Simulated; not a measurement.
# Al: geometry relaxation (part 1 of 2)

System: Al (interface cell, 20 atoms in the cell).
Method: DFT PBE, scalar-relativistic, plane waves, PAW, no spin polarisation.

The structure derives from an entry of the Crystallography Open Database. It belongs to a series of runs on one base structure; here: symmetric tilt boundary Sigma 5 (2 1 0), mirror between planes, shift [0.5, 0]. Figures and captions count atoms from 1; the log counts them from 0 in places.

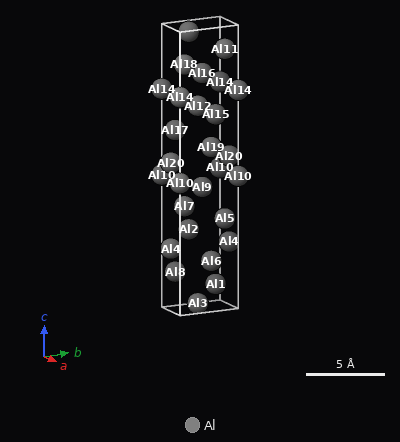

Figure 1. The input geometry (spheres-only view of the cell of the calculation, seen slightly off an axis; atoms are numbered from 1 in the order of the input).

The input
```yaml
crystal:
  lattice:
    - [4.0414568371, 0.0, 0.0]
    - [-2.0207284185, 4.5184861079, 0.0]
    - [0.0, 0.0, 18.3739444317]
  atoms:
    - { symbol: Al, position: [0.4, 0.8, 0.0737754399] }
    - { symbol: Al, position: [0.2, 0.4, 0.2705099461] }
    - { symbol: Al, position: [0.7, 0.4, 0.0245918133] }
    - { symbol: Al, position: [0.5, 0.0, 0.2213263196] }
    - { symbol: Al, position: [0.9, 0.8, 0.3196935727] }
    - { symbol: Al, position: [0.8, 0.6, 0.172142693] }
    - { symbol: Al, position: [0.6, 0.2, 0.3688771993] }
    - { symbol: Al, position: [0.1, 0.2, 0.1229590664] }
    - { symbol: Al, position: [0.3, 0.6, 0.4180608259] }
    - { symbol: Al, position: [0.0, 0.0, 0.4672444524] }
    - { symbol: Al, position: [0.9, 0.8, 0.9180608259] }
    - { symbol: Al, position: [0.7, 0.4, 0.7213263196] }
    - { symbol: Al, position: [0.2, 0.4, 0.9672444524] }
    - { symbol: Al, position: [0.0, 0.0, 0.7705099461] }
    - { symbol: Al, position: [0.4, 0.8, 0.672142693] }
    - { symbol: Al, position: [0.3, 0.6, 0.8196935727] }
    - { symbol: Al, position: [0.1, 0.2, 0.6229590664] }
    - { symbol: Al, position: [0.6, 0.2, 0.8688771993] }
    - { symbol: Al, position: [0.8, 0.6, 0.5737754399] }
    - { symbol: Al, position: [0.5, 0.0, 0.5245918133] }
basis:
  ecutwfc: 420
kpoints:
  mp_grid: { grid: [10, 10, 2] }
hamiltonian:
  xc: pbe
scf:
  occupations: { method: gaussian, width: 0.1 }
output:
  forces: true
  stress: true
  eigenvalues: true
  populations: true
  write_density: true
  write_potential: true
  elf: true
  volumetric_format: npy
relax:
  adjacent_minimum: "off"
  f_tol: 0.02
  max_steps: 60
  cell: { fix: [a, b, alpha, beta, gamma], stress_tol: 0.1 }
```

Run on 4 threads of Arm Neoverse V1, 24 GiB of memory available, shared host.

Launched with:
```bash
dft run input.yaml --threads 4 --pin off --max-ram 12288MiB --backend cpu --events-out ev --progress --plain --runs-dir out
```

What the program printed
```
Engine: dft, aarch64-unknown-linux-gnu
Pseudopotentials: kind: paw
Pseudopotential: Al, paw, valence charge 3, recommended cutoff 420 eV (normal), Al.paw
Functional definition: PBE
  parameter kappa = 0.804
  parameter beta = 0.06672455060314922
  exchange = pbe_x(kappa = kappa, mu = beta*pi^2/3)
  correlation = pbe_c(beta = beta)
Crystal: 20 atoms, lattice volume = 335.531 Å³
Basis set: ecut = 420 eV, 6589 PW (Γ), exchange–correlation on 60×72×250 points (8 copies of the dense FFT grid, shifted against one another)
Bands: 50, of which v1, the nominal top of the filled ones, is band 30 counted from 1 (29 counted from 0)
Symmetry: 8 space group operations
Space group: Cmce (ITA 64), of the structure as read, at distance tolerance 6.9e-5 Å
k-points: 62 of 200
Non-local potential: Al, projectors of the file, l = 0: 2, l = 1: 2, l = 2: 1
PAW form: soft (Blöchl's): semilocal exchange-correlation on the pseudo side does not see the compensation charge
PAW one-centre angular grid: Al, 110 points (default); XC on 64 Gauss nodes
Initial density: superposition of atomic densities (neutral atoms: chi_scale 0, normalization atom), corrected by the library's trained network
Initial wavefunctions: pseudopotential atomic-orbital guess
Functional: x = pbe(κ = 0.804, μ = 0.2195149727645171), c = pbe(β = 0.06672455060314922)
SCF iter   1: F=—  HF=-10746.871935 eV  |F-HF|=—  |Δ(HF+E_count)|=         —  Δρ=1.26e-3  dr2=2.49e-2  ethr=1.77e-3  ⟨swp⟩=7.3  Hψ=16000  notcnv=0  defer=46
preconditioner: auto → Kerker (q_TF=auto, 2.048 Å⁻¹)  [metal: Δε(μ)=0.011 eV  Ē_g=6.706 eV  σ=0.100 eV  W_gap=0.06  n_scr=56 (ndim 8)  ℏωp=15.7 eV  f_vac=0.000  D(μ)=9.21/eV (n_scr^D=70)]
SCF iter   2: F=—  HF=-10746.871136 eV  |F-HF|=—  |Δ(HF+E_count)|=   7.99e-4  Δρ=7.42e-4  dr2=8.06e-3  ethr=4.15e-5  ⟨swp⟩=1.2  Hψ=3703  notcnv=0  defer=64
SCF iter   3: F=—  HF=-10746.870480 eV  |F-HF|=—  |Δ(HF+E_count)|=   6.57e-4  Δρ=9.84e-5  dr2=8.11e-5  ethr=1.34e-5  ⟨swp⟩=2.1  Hψ=3055  notcnv=0  defer=64
SCF iter   4: F=—  HF=-10746.870387 eV  |F-HF|=—  |Δ(HF+E_count)|=   9.24e-5  Δρ=3.65e-5  dr2=6.25e-6  ethr=1.35e-7  ⟨swp⟩=2.1  Hψ=3779  notcnv=0  defer=64
SCF iter   5: F=—  HF=-10746.870387 eV  |F-HF|=—  |Δ(HF+E_count)|=   5.56e-7  Δρ=1.38e-5  dr2=8.70e-7  ethr=1.04e-8  ⟨swp⟩=1.7  Hψ=3369  notcnv=0  defer=64
SCF iter   6: F=-10746.870386 eV  HF=-10746.870386 eV  |F-HF|=8.78e-9  |Δ(HF+E_count)|=   1.25e-7  Δρ=2.49e-6  dr2=3.15e-8  ethr=1.67e-10  ⟨swp⟩=15.2  Hψ=22096  notcnv=0
SCF 1 converged in 6 iterations: F = -10746.870386 eV  dr2 = 3.15e-8
  greatest PAW one-centre occupation: 0.482 electrons in one spin orbital (limit 2), on the Al atom at site 9 (counted from 0), in its partial waves of l = 0
relax step   1: F+E_penalty+E_count = -10746.87038647 eV  Δ(F+E_penalty+E_count) = +0.000e0 eV  max|allowed force component| = 2.734e0 eV/Å  Δτ_max = 0.0000 Å  P = +4.066 GPa  Ω = 335.531 Å³  fix = [a, b, alpha, beta, gamma]  reactions: a +7.363, b +1.014 GPa; gamma +2.839 GPa/rad  (6 SCF iters, dr2 threshold 1.00e-7 eV, accepted)
Crystal: 20 atoms, lattice volume = 339.685 Å³
Basis set: ecut = 420 eV, 6643 PW (Γ), exchange–correlation on 60×72×250 points (8 copies of the dense FFT grid, shifted against one another)
Initial density: handed on by an earlier stage of this run
Initial wavefunctions: those handed on with the density
iter 1 solved again at ethr=3.85e-4 eV; its pass at ethr=3.10e-3 eV (dr2=2.31e-1 eV) is discarded
SCF iter   1: F=—  HF=-10748.116613 eV  |F-HF|=—  |Δ(HF+E_count)|=         —  Δρ=4.77e-3  dr2=2.05e-1  ethr=3.85e-4  ⟨swp⟩=2.2  Hψ=17463  notcnv=0  defer=3
preconditioner: auto → Kerker (q_TF=auto, 2.044 Å⁻¹)  [metal: Δε(μ)=0.035 eV  Ē_g=6.649 eV  σ=0.100 eV  W_gap=0.19  n_scr=58 (ndim 8)  ℏωp=15.6 eV  f_vac=0.000  D(μ)=7.70/eV (n_scr^D=56)]
SCF iter   2: F=—  HF=-10748.076657 eV  |F-HF|=—  |Δ(HF+E_count)|=   4.00e-2  Δρ=2.69e-3  dr2=5.91e-2  ethr=3.42e-4  ⟨swp⟩=1.0  Hψ=3103  notcnv=0
SCF iter   3: F=—  HF=-10748.061426 eV  |F-HF|=—  |Δ(HF+E_count)|=   1.52e-2  Δρ=2.79e-4  dr2=4.06e-4  ethr=9.86e-5  ⟨swp⟩=2.7  Hψ=4710  notcnv=0
SCF iter   4: F=—  HF=-10748.061300 eV  |F-HF|=—  |Δ(HF+E_count)|=   1.26e-4  Δρ=5.73e-5  dr2=1.51e-5  ethr=6.76e-7  ⟨swp⟩=2.1  Hψ=4677  notcnv=0
SCF iter   5: F=-10748.061297 eV  HF=-10748.061297 eV  |F-HF|=7.83e-8  |Δ(HF+E_count)|=   2.64e-6  Δρ=7.61e-6  dr2=2.80e-7  ethr=3.33e-9  ⟨swp⟩=15.8  Hψ=24633  notcnv=0
the search or the solves at the SCF's close seem to have found levels that the self-consistency loop had missed (the run counts 1). By its estimate they hold under 1e-12 electrons; where the run keeps them, the occupations were computed again with them
SCF 2 converged in 5 iterations: F = -10748.061297 eV  dr2 = 2.80e-7
  Residual-converged pass: ⟨swp⟩=1.0  Hψ=3366  notcnv=0  max |occ|·‖R‖ = 7.0e-9 eV (tolerance 1.0e-8 eV)  dr2=2.80e-7  dr2_onsite=7.95e-9  max |Δocc| = 1.2e-10
  greatest PAW one-centre occupation: 0.468 electrons in one spin orbital (limit 2), on the Al atom at site 19 (counted from 0), in its partial waves of l = 0
relax step   2: F+E_penalty+E_count = -10748.06129710 eV  Δ(F+E_penalty+E_count) = -1.191e0 eV  max|allowed force component| = 1.370e0 eV/Å  Δτ_max = 0.1328 Å  P = +1.801 GPa  Ω = 339.685 Å³  energy of the carried Pulay correction = -1.773e-3 eV  fix = [a, b, alpha, beta, gamma]  reactions: a +3.279, b +0.279 GPa; gamma +1.342 GPa/rad  (5 SCF iters, dr2 threshold 2.00e-6 eV, accepted)
Crystal: 20 atoms, lattice volume = 347.069 Å³
Basis set: ecut = 420 eV, 6807 PW (Γ), exchange–correlation on 60×72×250 points (8 copies of the dense FFT grid, shifted against one another)
iter 1 solved again at ethr=7.76e-4 eV; its pass at ethr=3.10e-3 eV (dr2=4.66e-1 eV) is discarded
SCF iter   1: F=—  HF=-10748.586629 eV  |F-HF|=—  |Δ(HF+E_count)|=         —  Δρ=5.34e-3  dr2=4.52e-1  ethr=7.76e-4  ⟨swp⟩=2.2  Hψ=18693  notcnv=0  defer=2
preconditioner: auto → Kerker (q_TF=auto, 2.036 Å⁻¹)  [metal: Δε(μ)=0.013 eV  Ē_g=6.562 eV  σ=0.100 eV  W_gap=0.07  n_scr=58 (ndim 8)  ℏωp=15.4 eV  f_vac=0.000  D(μ)=8.86/eV (n_scr^D=58)]
SCF iter   2: F=—  HF=-10748.534523 eV  |F-HF|=—  |Δ(HF+E_count)|=   5.21e-2  Δρ=3.03e-3  dr2=1.17e-1  ethr=7.53e-4  ⟨swp⟩=1.0  Hψ=3108  notcnv=0  defer=1
SCF iter   3: F=—  HF=-10748.516171 eV  |F-HF|=—  |Δ(HF+E_count)|=   1.84e-2  Δρ=4.05e-4  dr2=6.75e-4  ethr=1.95e-4  ⟨swp⟩=2.1  Hψ=3646  notcnv=0  defer=1
SCF iter   4: F=—  HF=-10748.516231 eV  |F-HF|=—  |Δ(HF+E_count)|=   5.99e-5  Δρ=6.47e-5  dr2=1.88e-5  ethr=1.12e-6  ⟨swp⟩=2.5  Hψ=4817  notcnv=0  defer=1
SCF iter   5: F=-10748.516229 eV  HF=-10748.516229 eV  |F-HF|=5.22e-8  |Δ(HF+E_count)|=   1.96e-6  Δρ=6.87e-6  dr2=2.13e-7  ethr=3.33e-9  ⟨swp⟩=15.9  Hψ=24845  notcnv=0
the search or the solves at the SCF's close seem to have found levels that the self-consistency loop had missed (the run counts 1). By its estimate they hold under 1e-12 electrons; where the run keeps them, the occupations were computed again with them
SCF 3 converged in 5 iterations: F = -10748.516229 eV  dr2 = 2.13e-7
  Residual-converged pass: ⟨swp⟩=1.0  Hψ=3350  notcnv=0  max |occ|·‖R‖ = 7.1e-9 eV (tolerance 1.0e-8 eV)  dr2=2.13e-7  dr2_onsite=1.62e-8  max |Δocc| = 2.0e-10
  greatest PAW one-centre occupation: 0.460 electrons in one spin orbital (limit 2), on the Al atom at site 18 (counted from 0), in its partial waves of l = 0
relax step   3: F+E_penalty+E_count = -10748.51622897 eV  Δ(F+E_penalty+E_count) = -4.549e-1 eV  max|allowed force component| = 9.562e-2 eV/Å  Δτ_max = 0.1585 Å  P = -0.142 GPa  Ω = 347.069 Å³  energy of the carried Pulay correction = -4.873e-3 eV  fix = [a, b, alpha, beta, gamma]  reactions: a +0.373, b -0.481 GPa; gamma +0.382 GPa/rad  (5 SCF iters, dr2 threshold 2.00e-6 eV, accepted)
Crystal: 20 atoms, lattice volume = 346.170 Å³
Basis set: ecut = 420 eV, 6799 PW (Γ), exchange–correlation on 60×72×250 points (8 copies of the dense FFT grid, shifted against one another)
iter 1 solved again at ethr=2.57e-4 eV; its pass at ethr=3.10e-3 eV (dr2=1.54e-1 eV) is discarded
SCF iter   1: F=—  HF=-10748.541292 eV  |F-HF|=—  |Δ(HF+E_count)|=         —  Δρ=2.18e-3  dr2=1.44e-1  ethr=2.57e-4  ⟨swp⟩=1.9  Hψ=15845  notcnv=0  defer=2
preconditioner: auto → Kerker (q_TF=auto, 2.037 Å⁻¹)  [metal: Δε(μ)=0.013 eV  Ē_g=6.584 eV  σ=0.100 eV  W_gap=0.07  n_scr=58 (ndim 8)  ℏωp=15.5 eV  f_vac=0.000  D(μ)=8.55/eV (n_scr^D=58)]
SCF iter   2: F=—  HF=-10748.529115 eV  |F-HF|=—  |Δ(HF+E_count)|=   1.22e-2  Δρ=1.26e-3  dr2=3.95e-2  ethr=2.41e-4  ⟨swp⟩=1.0  Hψ=3116  notcnv=0  defer=1
SCF iter   3: F=—  HF=-10748.524453 eV  |F-HF|=—  |Δ(HF+E_count)|=   4.66e-3  Δρ=2.01e-4  dr2=2.05e-4  ethr=6.58e-5  ⟨swp⟩=1.4  Hψ=3156  notcnv=0  defer=1
SCF iter   4: F=—  HF=-10748.524505 eV  |F-HF|=—  |Δ(HF+E_count)|=   5.24e-5  Δρ=4.31e-5  dr2=1.94e-5  ethr=3.42e-7  ⟨swp⟩=2.4  Hψ=4618  notcnv=0  defer=1
SCF iter   5: F=—  HF=-10748.524504 eV  |F-HF|=—  |Δ(HF+E_count)|=   1.52e-6  Δρ=8.20e-6  dr2=2.02e-6  ethr=3.23e-8  ⟨swp⟩=2.3  Hψ=4017  notcnv=0  defer=1
SCF iter   6: F=-10748.524503 eV  HF=-10748.524503 eV  |F-HF|=6.42e-8  |Δ(HF+E_count)|=   2.45e-7  Δρ=1.97e-6  dr2=8.27e-8  ethr=9.52e-10  ⟨swp⟩=14.2  Hψ=21749  notcnv=0
SCF 4 converged in 6 iterations: F = -10748.524503 eV  dr2 = 8.27e-8
  greatest PAW one-centre occupation: 0.459 electrons in one spin orbital (limit 2), on the Al atom at site 18 (counted from 0), in its partial waves of l = 0
relax step   4: F+E_penalty+E_count = -10748.52450340 eV  Δ(F+E_penalty+E_count) = -8.274e-3 eV  max|allowed force component| = 6.021e-2 eV/Å  Δτ_max = 0.0944 Å  P = +0.235 GPa  Ω = 346.170 Å³  energy of the carried Pulay correction = -4.499e-3 eV  fix = [a, b, alpha, beta, gamma]  reactions: a +0.813, b -0.584 GPa; gamma +0.625 GPa/rad  (6 SCF iters, dr2 threshold 5.71e-7 eV, accepted)
Crystal: 20 atoms, lattice volume = 347.091 Å³
iter 1 solved again at ethr=2.79e-5 eV; its pass at ethr=3.10e-3 eV (dr2=1.67e-2 eV) is discarded
SCF iter   1: F=—  HF=-10748.533079 eV  |F-HF|=—  |Δ(HF+E_count)|=         —  Δρ=8.71e-4  dr2=1.78e-2  ethr=2.79e-5  ⟨swp⟩=1.8  Hψ=12748  notcnv=0  defer=2
preconditioner: auto → Kerker (q_TF=auto, 2.036 Å⁻¹)  [metal: Δε(μ)=0.013 eV  Ē_g=6.565 eV  σ=0.100 eV  W_gap=0.07  n_scr=58 (ndim 8)  ℏωp=15.4 eV  f_vac=0.000  D(μ)=8.53/eV (n_scr^D=58)]
SCF iter   2: F=—  HF=-10748.531567 eV  |F-HF|=—  |Δ(HF+E_count)|=   1.51e-3  Δρ=5.20e-4  dr2=5.02e-3  ethr=2.79e-5  ⟨swp⟩=1.0  Hψ=3108  notcnv=0  defer=1
SCF iter   3: F=—  HF=-10748.530932 eV  |F-HF|=—  |Δ(HF+E_count)|=   6.35e-4  Δρ=7.08e-5  dr2=2.09e-5  ethr=8.36e-6  ⟨swp⟩=1.4  Hψ=3171  notcnv=0  defer=1
SCF iter   4: F=—  HF=-10748.530898 eV  |F-HF|=—  |Δ(HF+E_count)|=   3.41e-5  Δρ=1.55e-5  dr2=2.49e-6  ethr=3.48e-8  ⟨swp⟩=2.4  Hψ=4791  notcnv=0  defer=1
SCF iter   5: F=-10748.530898 eV  HF=-10748.530898 eV  |F-HF|=3.65e-7  |Δ(HF+E_count)|=   1.67e-7  Δρ=3.45e-6  dr2=3.97e-7  ethr=9.45e-10  ⟨swp⟩=14.4  Hψ=22237  notcnv=0
SCF 5 converged in 5 iterations: F = -10748.530898 eV  dr2 = 3.97e-7
relax step   5: F+E_penalty+E_count = -10748.53089764 eV  Δ(F+E_penalty+E_count) = -6.394e-3 eV  max|allowed force component| = 3.191e-3 eV/Å  Δτ_max = 0.0338 Å  P = -0.030 GPa  Ω = 347.091 Å³  energy of the carried Pulay correction = -4.882e-3 eV  fix = [a, b, alpha, beta, gamma]  reactions: a +0.566, b -0.646 GPa; gamma +0.542 GPa/rad  (5 SCF iters, dr2 threshold 5.67e-7 eV, accepted)
Basis set: ecut = 420 eV, 6807 PW (Γ), exchange–correlation on 60×72×256 points (8 copies of the dense FFT grid, shifted against one another)
Initial wavefunctions: pseudopotential atomic-orbital guess (no wavefunctions were taken with the density)
iter 1 solved again at ethr=1.15e-7 eV; its pass at ethr=3.10e-3 eV (dr2=6.92e-5 eV) is discarded
SCF iter   1: F=—  HF=-10748.537192 eV  |F-HF|=—  |Δ(HF+E_count)|=         —  Δρ=4.34e-5  dr2=1.19e-6  ethr=1.15e-7  ⟨swp⟩=3.2  Hψ=23518  notcnv=0
preconditioner: auto → Kerker (q_TF=auto, 2.036 Å⁻¹)  [metal: Δε(μ)=0.014 eV  Ē_g=6.566 eV  σ=0.100 eV  W_gap=0.08  n_scr=58 (ndim 8)  ℏωp=15.4 eV  f_vac=0.000  D(μ)=8.50/eV (n_scr^D=58)]
SCF iter   2: F=—  HF=-10748.537267 eV  |F-HF|=—  |Δ(HF+E_count)|=   7.43e-5  Δρ=2.27e-5  dr2=2.22e-7  ethr=1.99e-9  ⟨swp⟩=2.0  Hψ=4966  notcnv=0
SCF iter   3: F=—  HF=-10748.537269 eV  |F-HF|=—  |Δ(HF+E_count)|=   2.29e-6  Δρ=2.23e-6  dr2=1.50e-8  ethr=3.70e-10  ⟨swp⟩=2.0  Hψ=4956  notcnv=0
SCF iter   4: F=—  HF=-10748.537269 eV  |F-HF|=—  |Δ(HF+E_count)|=   1.80e-8  Δρ=4.82e-7  dr2=2.49e-9  ethr=2.51e-11  ⟨swp⟩=1.2  Hψ=3324  notcnv=0
SCF iter   5: F=-10748.537269 eV  HF=-10748.537269 eV  |F-HF|=5.46e-12  |Δ(HF+E_count)|=  1.82e-11  Δρ=6.14e-8  dr2=1.92e-11  ethr=1.33e-12  ⟨swp⟩=10.3  Hψ=14224  notcnv=0
SCF 6 converged in 5 iterations: F = -10748.537269 eV  dr2 = 1.92e-11
relax step   6: F+E_penalty+E_count = -10748.53726889 eV  Δ(F+E_penalty+E_count) = -6.371e-3 eV  max|allowed force component| = 3.301e-3 eV/Å  Δτ_max = 0.0000 Å  P = -0.005 GPa  Ω = 347.091 Å³  fix = [a, b, alpha, beta, gamma]  reactions: a +0.577, b -0.632 GPa; gamma +0.540 GPa/rad  stress off target by 3.86e-2 GPa on what of the cell is left free  SCF on the basis re-selected at this cell (its energy is not comparable with the rows above)  (5 SCF iters)
```

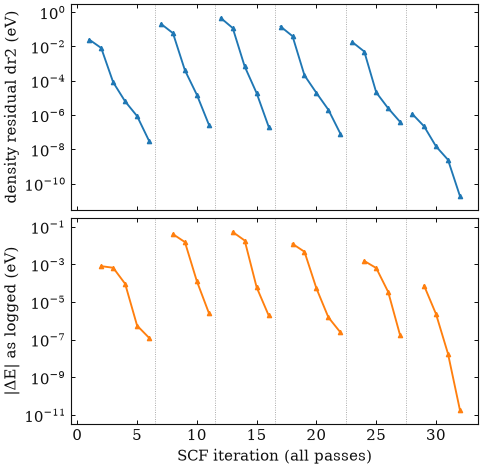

Figure 2. Convergence of the self-consistent field: density residual dr2 and size of the energy change against the SCF iteration. The dotted lines part the SCF passes of the relaxation: geometry steps, rejected trials and re-solves on a re-selected basis. The 6 passes take 5 to 6 iterations each, 32 in all.

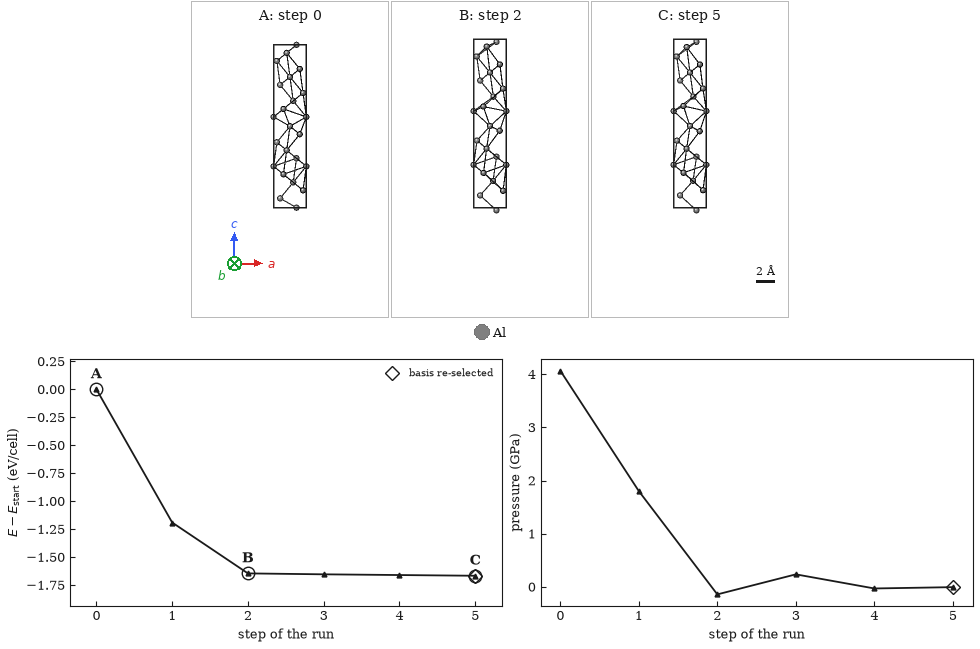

Figure 3. Frames of the relaxation (ball-and-stick view of the cell of the calculation (origin shifted), along the b axis) above the curves, on which the letters mark them (the first geometry is step 0 here and step 1 in the log).

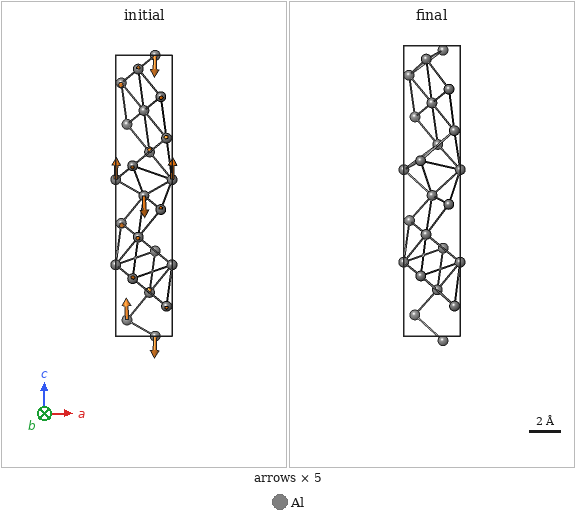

Figure 4. Before (left) and after (right) the relaxation, at one scale (ball-and-stick view of the cell of the calculation (origin shifted), along the b axis). The orange arrows give the displacements (without the part carried along by the change of the cell), magnified 5 times. The energy falls by 1.661 eV per cell of the calculation in 4 geometry steps. Largest force component: 2.7 eV/Å at the start, 0.0033 eV/Å at the end. The pressure goes from 4.07 to −0.01 GPa. The largest moves relative to the cell, 0.30 Å, are those of Al3, Al10, Al13 and Al20. Cell: a stays at 4.041 Å, b stays at 4.950 Å, c 18.374 → 19.007 Å (+3.4 %). Volume +3.4 %. Among the contacts that change: Al10–Al20 2.279 → 2.632 Å, Al10–Al19 2.664 → 2.920 Å, Al11–Al14 2.858 → 3.005 Å, Al13–Al16 2.858 → 2.726 Å. A last SCF at the same geometry on a re-selected plane-wave basis shifts the energy by −6.4 meV per cell of the calculation. (Atoms are counted from 1 in the order of the input.)

```
basis re-selected at this cell: Δ(F+E_penalty+E_count) = -6.371e-3 eV, ΔP = +0.025 GPa vs the last step (what re-selecting the basis moved, of the pressure what is left beyond the Pulay correction that the steps carried, after the strain that the cell walked since its last selection, with what the two solves' SCF thresholds leave and, on support functions, any second-order correction that the steps lacked; it is no measure of the basis error at this ecutwfc). The dense FFT grid was sized anew with the basis: this SCF ran on 30×36×128 points, the steps before it on 30×36×125, so part of this shift can come from that change (see relax.cell in the input reference). This SCF's stress stands 3.86e-2 GPa from its target on what of the cell is left free (relax.cell.stress_tol is 1.00e-1 GPa) and its largest allowed force component is 3.30e-3 eV/Å (relax.f_tol is 2.00e-2 eV/Å): within both
SCF converged after 5 iterations
Free energy (F): -10748.537269 eV
Harris-Foulkes:  -10748.537269 eV  (|F-HF|=5.46e-12)
Internal energy: -10748.494761 eV  (E = F + TS)
E sigma→0 (E₀):  -10748.516015 eV
Entropy (-TS):   -0.042508 eV (-2.125 meV/atom)
Fermi energy:    7.370252 eV
--- Per-component energies (eV) ---
  E_band       = 183.417134
  E_kinetic    = 447.457159
  E_local      = 145.065794  (includes V_loc(G=0)·N_el)
  E_nonlocal   = 208.672139
  E_hartree    = 14.552089
  E_xc         = -790.451436
  E_vxc        = -573.484613  (∫ρ·V_xc dr)
  E_paw        = -9346.892581  (= ΣΔE_a)
  E_vpaw       = -73.397503  (= ΣTr[D̂ρ^β])
  E_aug_tail   = -0.000042  (compensation charges beyond the density's cutoff)
  E_ewald      = -1426.897883
  E_smearing   = -0.042508  (= −TS)
  E_closure    = 0.000000  (closes the sum)
  Σ components = -10748.537269   (vs F -10748.537269, Δ=0.00e0)
```
